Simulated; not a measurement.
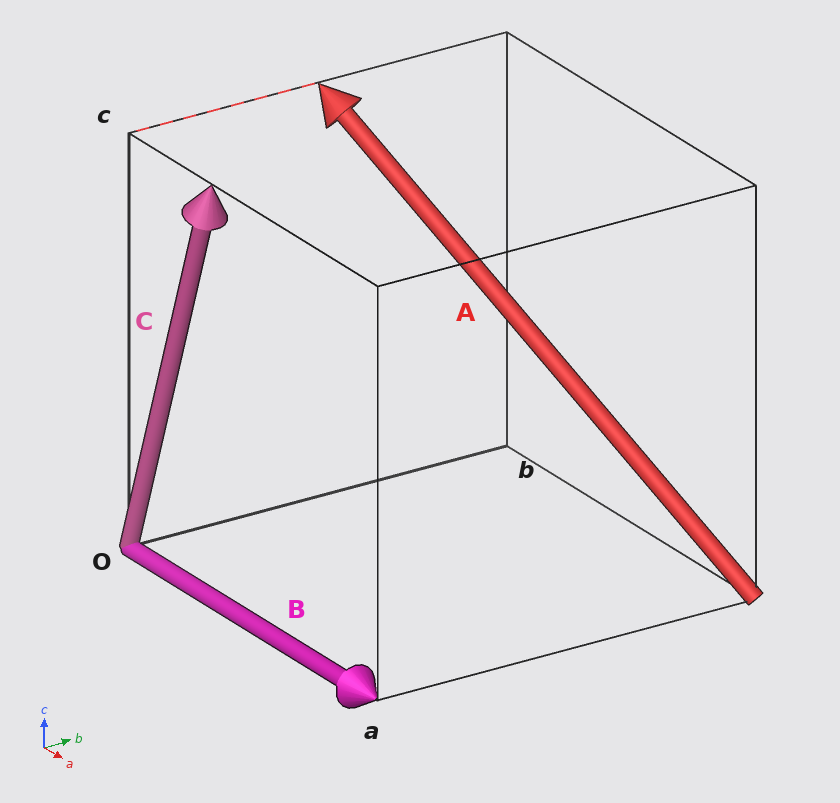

Each arrow starts at a corner of the unit cell and ends on its surface; where a tip isn't a corner, dashed lines run from it parallel to the axes. Crystal: NbN, the input geometry of an electronic-structure calculation (not necessarily at equilibrium). Symmetry computed with spglib at a tolerance of 0.002 Å; standard conventional cell.

a = 4.382 Å, b = 4.382 Å, c = 4.382 Å, α = 90.00°, β = 90.00°, γ = 90.00°.

Q: Which lattice directions are drawn?

A: Arrow A runs from (1, 1, 0) to (0, 1/2, 1), so [−2 −1 2]; Arrow B runs from (0, 0, 0) to (1, 0, 0), so [1 0 0]; Arrow C runs from (0, 0, 0) to (1/3, 0, 1), so [1 0 3].

Q: How long is the vector ua + vb + wc in each case, and what angles do the directions make?

A: A 13.146 Å; B 4.382 Å; C 13.857 Å. A–B: 131.8°. A–C: 65.1°. B–C: 71.6°.

Q: In Fm-3m, No. 225, how many directions are equivalent to A (Laue class m-3m, both senses counted)?

A: 24.

Time and hardware: the run behind this (2 atoms in its input) took 0.8 s of wall time on 2 threads (processor not recorded). The program was a development build.
